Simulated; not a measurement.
**WS2: single-point calculation**

System: WS2 (P-6m2, 3 atoms in the cell).
Method: DFT r2SCAN, scalar-relativistic, plane waves, PAW, no spin polarisation.

The structure derives from a Materials Project entry. Figures and captions count atoms from 1; the log counts them from 0 in places.

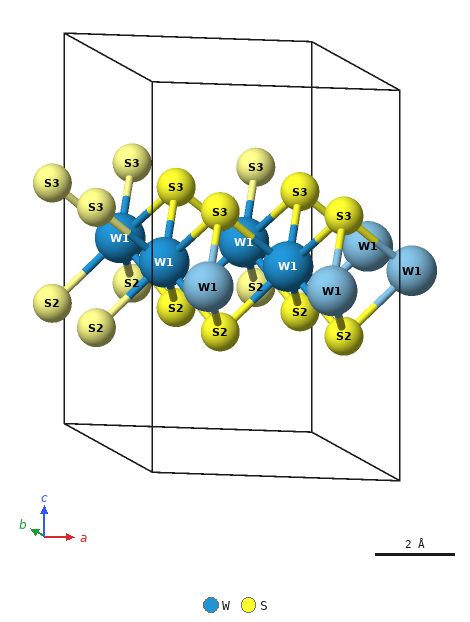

*The structure as given in the input (ball-and-stick view of the 2 × 2 repeat of the cell, with the vacuum cut short, seen slightly off an axis; neighbours outside the cell are drawn fainter; atoms are numbered from 1 in the order of the input). An atom can appear more than once, as a periodic image.*

Summary

```json
{"quantity": "outcome", "value": "converged"}
{"quantity": "space group (tolerance 0.01 Å)", "value": "P-6m2 (187)"}
{"quantity": "electrons treated", "value": "26"}
{"quantity": "free energy", "value": "−12211.6138 eV"}
{"quantity": "Fermi energy", "value": "1.074 eV"}
{"quantity": "gap on the k-point mesh", "value": "1.90 eV"}
{"quantity": "pressure", "value": "0.00 GPa"}
{"quantity": "largest force (length of the vector)", "value": "0.001 eV/Å"}
{"quantity": "hardware", "value": "2 threads of Intel Xeon @ 2.50GHz (Skylake/Cascade Lake), 64 GiB of memory available, shared host"}
{"quantity": "wall time", "value": "14 s (CPU time 27 s)"}
{"quantity": "peak memory", "value": "0.7 GiB"}
```

Notes

Warnings of the run: the exchange-correlation potential is rough where the density is thin. Spin–orbit coupling is left out, which matters for W.

Input file
```yaml
crystal:
  lattice:
    - [3.1810953792, 0.0, 0.0]
    - [-1.5905476896, 2.7549094103, 0.0]
    - [0.0, 0.0, 16.950739929]
  atoms:
    - { symbol: W, position: [0.3333333333, 0.6666666667, 0.0] }
    - { symbol: S, position: [0.6666666667, 0.3333333333, 0.9080224899] }
    - { symbol: S, position: [0.6666666667, 0.3333333333, 0.0919775101] }
basis:
  ecutwfc: 500
kpoints:
  mp_grid: { grid: [12, 12, 2] }
hamiltonian:
  xc: r2scan
scf:
  occupations: { method: gaussian, width: 0.05 }
output:
  forces: true
  stress: true
  eigenvalues: true
  write_density: true
  write_potential: true
  elf: true
  volumetric_format: npy
```

Launch command:
```bash
dft run input.yaml --threads 2 --pin off --max-ram 5120MiB --backend cpu --events-out ev --progress --plain --runs-dir out
```

Output
```
Engine: dft, x86_64-unknown-linux-gnu
Pseudopotentials: kind: paw
Pseudopotential: W, paw, valence charge 14, recommended cutoff 500 eV (meta_gga), W.paw
Pseudopotential: S, paw, valence charge 6, recommended cutoff 500 eV (meta_gga), S.paw
Functional definition: r2SCAN
  parameter k0 = 0.174
  parameter k1 = 0.065
  parameter a1 = 4.9479
  exchange = r2scan_x(k0 = k0, k1 = k1, a1 = a1)
  correlation = r2scan_c
Crystal: 3 atoms, lattice volume = 148.550 Å³
Basis set: ecut = 500 eV, 3763 PW (Γ), exchange–correlation on 96×96×500 points (64 copies of the dense FFT grid, shifted against one another)
Bands: 17, of which v1, the nominal top of the filled ones, is band 13 counted from 1 (12 counted from 0)
Symmetry: 12 space group operations
Space group: P-6m2 (ITA 187), of the structure as read, at distance tolerance 5.3e-5 Å
k-points: 38 of 288 (time reversal used)
Non-local potential: W, projectors of the file, l = 0: 3, l = 1: 2, l = 2: 2, l = 3: 1
Non-local potential: S, projectors of the file, l = 0: 2, l = 1: 2, l = 2: 2
PAW form: soft (Blöchl's): semilocal exchange-correlation on the pseudo side does not see the compensation charge
PAW frozen core: W, regenerated for the run's functional (the file was generated under x = pbe(κ = 0.804, μ = 0.2195149727645171), c = pbe(β = 0.06672455060314922))
PAW frozen core: S, regenerated for the run's functional (the file was generated under x = pbe(κ = 0.804, μ = 0.2195149727645171), c = pbe(β = 0.06672455060314922))
PAW one-centre angular grid: W, 590 points (default); XC on 160 Gauss nodes
PAW one-centre angular grid: S, 302 points (default); XC on 160 Gauss nodes
Initial density: superposition of atomic densities (neutral atoms: chi_scale 0, normalization atom), corrected by the library's trained network
Initial wavefunctions: pseudopotential atomic-orbital guess
Functional: x = r2scan, c = r2scan; τ floored in thin density (d = 2e-4 eV/Å³)
SCF iter   1: F=—  HF=-12211.542231 eV  |F-HF|=—  |Δ(HF+E_count)|=         —  Δρ=4.98e-3  dr2=3.62e-2  dr2_τ=8.55e-2  ethr=1.77e-3  ⟨swp⟩=9.0  Hψ=4574  notcnv=0
preconditioner: auto → none  [insulator: Δε(μ)=1.867 eV  Ē_g=9.192 eV  σ=0.050 eV  W_gap=1.00  n_scr=10 (ndim 8)  ℏωp=12.9 eV  f_vac=0.610  D(μ)=0.00/eV (n_scr^D=0)  ε∞_Penn≈3.0]
SCF iter   2: F=—  HF=-12211.624739 eV  |F-HF|=—  |Δ(HF+E_count)|=   8.25e-2  Δρ=4.89e-3  dr2=1.02e-1  dr2_τ=6.12e-3  ethr=1.39e-4  ⟨swp⟩=3.8  Hψ=1930  notcnv=0
SCF iter   3: F=—  HF=-12211.610198 eV  |F-HF|=—  |Δ(HF+E_count)|=   1.45e-2  Δρ=2.06e-3  dr2=3.13e-3  dr2_τ=3.11e-4  ethr=1.39e-4  ⟨swp⟩=3.0  Hψ=1163  notcnv=0
SCF iter   4: F=—  HF=-12211.613673 eV  |F-HF|=—  |Δ(HF+E_count)|=   3.48e-3  Δρ=5.15e-4  dr2=4.56e-4  dr2_τ=6.16e-5  ethr=1.21e-5  ⟨swp⟩=2.5  Hψ=1316  notcnv=0
SCF iter   5: F=—  HF=-12211.613744 eV  |F-HF|=—  |Δ(HF+E_count)|=   7.13e-5  Δρ=1.24e-4  dr2=3.88e-5  dr2_τ=1.57e-6  ethr=1.75e-6  ⟨swp⟩=2.9  Hψ=1320  notcnv=0
SCF iter   6: F=—  HF=-12211.613752 eV  |F-HF|=—  |Δ(HF+E_count)|=   8.12e-6  Δρ=2.41e-5  dr2=3.66e-7  dr2_τ=3.78e-8  ethr=1.49e-7  ⟨swp⟩=2.4  Hψ=960  notcnv=0
SCF iter   7: F=-12211.613754 eV  HF=-12211.613754 eV  |F-HF|=1.83e-8  |Δ(HF+E_count)|=   1.82e-6  Δρ=4.46e-6  dr2=2.49e-8  dr2_τ=2.70e-9  ethr=3.85e-10  ⟨swp⟩=16.1  Hψ=6713  notcnv=0
SCF 1 converged in 7 iterations: F = -12211.613754 eV  dr2 = 2.49e-8
  greatest PAW one-centre occupation: 0.999 electrons in one spin orbital (limit 2), on the W atom at site 0 (counted from 0), in its partial waves of l = 0
WARN: The output density's exchange-correlation potential varies sharply where the density is thin. Do not read a vacuum level from v_tot or v_xc, or from such a field of the output density. On a cell that repeats whose density bears no net charge and no dipole along the vacuum's axis use v_es (v_loc + v_h of the components); under efield.dipole_correction with no amplitude use v_es + v_field, which holds any external_charges[].barrier, or the levels of the report's work_function block, which leave it out; under a non-zero efield.amplitude the vacuum is tilted and has no level; on a cell that repeats and bears such a dipole with no correction it is tilted too, and efield.dipole_correction with no amplitude gives each side of its ramp a level where efield: is served; in a cell that repeats whose density bears a net charge (total_charge, or a fill off its count) it is curved and has none; of a slab under crystal.periodic whose density bears no net charge use v_es, which has a level on each side, short of where the two are joined; of another it falls or rises all the way out and has none; of a slab beside external_charges read slab_vacuum_level instead, which it has where they leave it neutral. The grid or the basis barely resolves most such structure, and the values can differ between equally converged runs; as a rule a tighter scf.convergence.dr2_threshold does not remove it. Where the density itself ripples (under the LDA too) a higher basis.ecutwfc lessens it. The files hold the spikes' plane waves up to the density's cutoff. Files: v_tot_of_output_density and the like, and their columns of v_z.tsv (output.write_potential); v_xc_of_output_density and the like, and their columns of v_comp_z.tsv (output.write_potential_components). Measured: with its Gaussian average of σ = 0.25 Å subtracted twice, the exchange-correlation potential is over 0.1 eV at 1124 of the grid points where the equally averaged density (valence and model cores) is under 1e-3 e/Å³, and 0.911 eV at the most among them, at an averaged density of 8.2e-9 e/Å³. The input density's (outcome.potential() and, of a run that writes arrays, v_tot and v_xc) is over 0.1 eV, so measured, at 638 points of its own thin density, 0.367 eV at the most. See output.write_potential in the manual, Limitations
SCF converged after 7 iterations
Free energy (F): -12211.613754 eV
Harris-Foulkes:  -12211.613754 eV  (|F-HF|=1.83e-8)
Internal energy: -12211.613754 eV  (E = F + TS)
E sigma→0 (E₀):  -12211.613754 eV
Fermi energy:    1.074092 eV
--- Per-component energies (eV) ---
  E_band       = -487.499672
  E_kinetic    = 666.307478
  E_local      = -12421.777146  (includes V_loc(G=0)·N_el)
  E_nonlocal   = 57.703379
  E_hartree    = 5890.620008
  E_xc         = -433.093009
  E_vxc        = -449.906710  (∫ρ·V_xc dr)
  E_paw        = -9812.183125  (= ΣΔE_a)
  E_vpaw       = -143.572830  (= ΣTr[D̂ρ^β])
  E_aug_tail   = -0.000047  (compensation charges beyond the density's cutoff)
  E_vtau       = 22.502435  (kinetic-family band-sum trace: ∫τ·v_τ [+ j·A + Jᵃ·Aᵃ] dr)
  E_ewald      = 3841.616191
  E_core_change = -0.807482  (= ΣΔE_core)
  E_smearing   = -0.000000  (= −TS)
  E_closure    = -0.000000  (closes the sum)
  Σ components = -12211.613754   (vs F -12211.613754, Δ=0.00e0)
--- Forces (eV/Å), atoms counted from 1 ---
  atom   1  W     -0.00000000     0.00000000     0.00000000
  atom   2  S      0.00000000    -0.00000000    -0.00092042
  atom   3  S      0.00000000    -0.00000000     0.00092042
  max |Σ_I F_I| component: 9.25e-18 eV/Å
--- Stress (GPa, compression-positive) ---
        0.000394       0.000000       0.000000
       -0.000000       0.000394       0.000000
        0.000000       0.000000       0.003002
  P = ⅓ Tr σ = 0.0013 GPa (0.013 kbar)
--- Band table (eV; the first three rows and the last of 38) ---
  k-point 0: bands = ["-75.7690", "-39.4036", "-39.2481", "-39.2481", "-15.3836", "-13.6338", "-6.4998", "-2.9483", "-2.9483", "-2.0932", "-1.6598", "-1.6598", "0.1270", "3.2009", "3.2009", "3.3595", "3.3595"]
  k-point 1: bands = ["-75.7690", "-39.4036", "-39.2481", "-39.2481", "-15.3836", "-13.6338", "-6.4998", "-2.9483", "-2.9483", "-2.0931", "-1.6598", "-1.6598", "0.1270", "3.2009", "3.2009", "3.3595", "3.3595"]
  k-point 2: bands = ["-75.7677", "-39.3990", "-39.2727", "-39.2538", "-15.2642", "-13.5917", "-6.3586", "-3.2483", "-2.8329", "-2.5437", "-1.8442", "-1.4142", "0.0591", "3.0940", "3.1223", "3.2519", "3.4227"]
  k-point 37: bands = ["-75.7477", "-39.5153", "-39.4795", "-39.3269", "-12.8593", "-12.7284", "-5.9009", "-5.4813", "-4.5693", "-3.9698", "-3.2877", "-2.3801", "0.0988", "2.0221", "3.7310", "4.4228", "6.0223"]
```

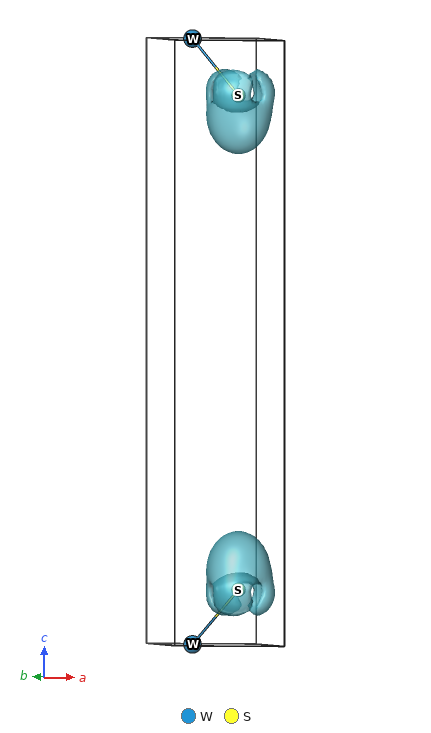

*Isosurface of the ELF at 0.8 (cyan), seen at an oblique angle. Only the valence region is drawn (cores and ρ < 0.01 e/Å³ removed). Sticks mark near contacts. The outline is the cell set on symmetry axes.*

Profiles from the grid: W–S (2.41 Å): the ELF is about 0.50 at the midpoint. The plotted fields are those of the smooth pseudo-waves, so they aren't physical inside the PAW spheres.

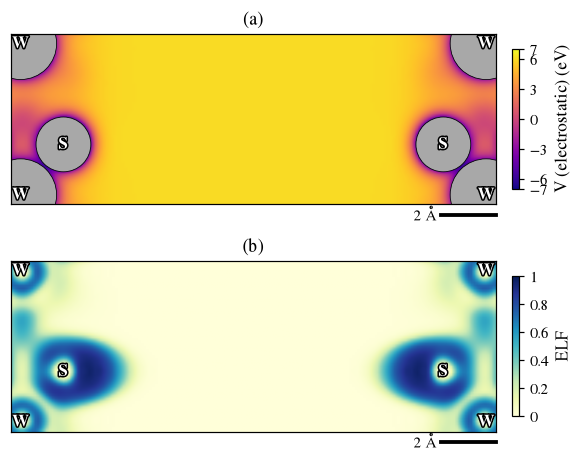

*(a) electrostatic potential (local pseudopotential plus Hartree) felt by an electron; (b) electron localisation function on the (110) plane of the conventional cell. Grey discs, where drawn, cover atomic cores.*

The section cuts through W and S sites. W–S (2.41 Å): the ELF is about 0.50 at the midpoint. The strong features right at W lie inside the PAW spheres (semicore, d or f shells) and say nothing about bonding. Outside the cores the potential energy rises away from the atoms and is highest about 2.6 Å from the nearest atoms; outside the discs it spans about 12 eV, and its zero is arbitrary.

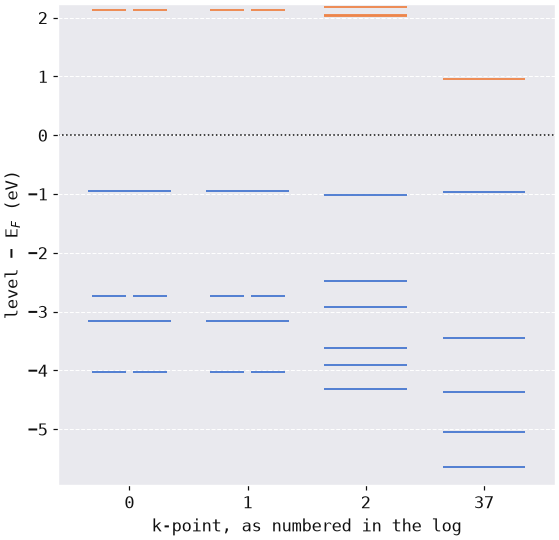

*Kohn–Sham levels near the Fermi level (dotted) at the few k-points that the log prints; levels within 0.02 eV of each other stand side by side.*

Among these points the highest filled and lowest empty levels are 1.90 eV apart, which is the gap on the mesh.
